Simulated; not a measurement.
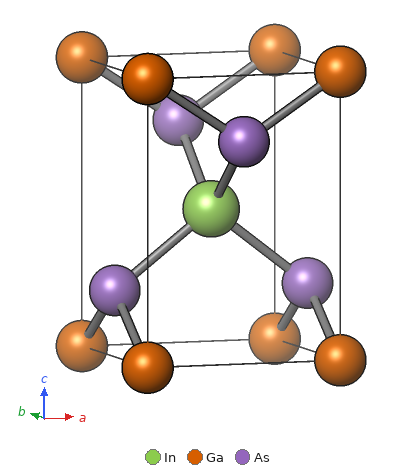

Crystal structure, ball-and-stick style, seen slightly off an axis. The wireframe shows the conventional unit cell.

Lattice: a = 4.153 Å, b = 4.153 Å, c = 5.922 Å, α = 90.00°, β = 90.00°, γ = 90.00°.

Bond cut-offs: As–Ga up to 3.13 Å, As–In up to 3.30 Å (cut-off distances).

### Which compound is drawn?

InGaAs2. The cell holds 1 In, 1 Ga, 2 As, counting shared atoms by their share.

### Determine the space group.

P-4m2 (No. 115), with In on 1c, Ga on 1a and As on 2g.

### What lies around In?

Each In has four As in a tetrahedral arrangement at about 2.6 Å.

### How far does the bonding extend?

The bonds build a three-dimensional framework.

It goes back to a structure listed in the Materials Project. The final geometry of a relaxation with the program, DFT r2SCAN, scalar-relativistic, plane waves, PAW is shown.

The r2SCAN cell relaxation behind this (8 atoms in its input) needed 5.3 min of wall time on 2 threads of Intel Xeon Platinum 8488C (Sapphire Rapids), with a peak memory of 1.5 GiB. The host was shared, and the program was a development build.
